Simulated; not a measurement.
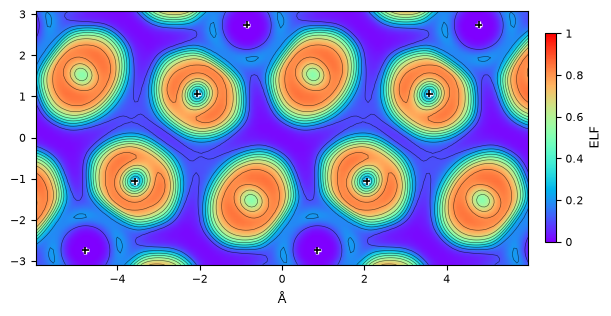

The electron localisation function on a plane through atoms (crosses mark nuclei in the plane).

All numbers below come from DFT r2SCAN, scalar-relativistic, plane waves, PAW.

Candidates:
A. TaRu, a = 3.14 Å, b = 3.14 Å, c = 3.23 Å, α = 90.00°, β = 90.00°, γ = 90.00°. Space group P4/mmm; changed on purpose from its base cell (strain -0.015 along x and y, +0.015 along z, atoms carried along); computed pressure about −4 GPa in this cell; computed without spin polarisation.
B. SnO2, a = 3.20 Å, b = 4.76 Å, c = 5.64 Å, α = 90.00°, β = 122.43°, γ = 90.00°. Space group P2₁/c; changed on purpose from its base cell (strain +0.0375 x Voigt [0, 0, 0, 0, 1, 0], atoms carried along).

### Which candidate gave the map?

Candidate B: SnO2 on the (110) plane of the conventional cell, which holds Sn and O. Sn–O (2.06 Å): the ELF peaks at about 0.80 in the valence shell of O, 0.6 Å from its nucleus, and is about 0.25 at the midpoint: no shared electron pair shows on this line.

Run times: of two timed runs behind this (r2SCAN single point; inputs of 2 to 6 atoms), the shorter needed 15 s of wall time and the longer 43 s, on one thread of Arm Neoverse V1 or Intel Xeon 6975P-C (Granite Rapids). The hosts were shared, so the times are rough. The program was a development build.
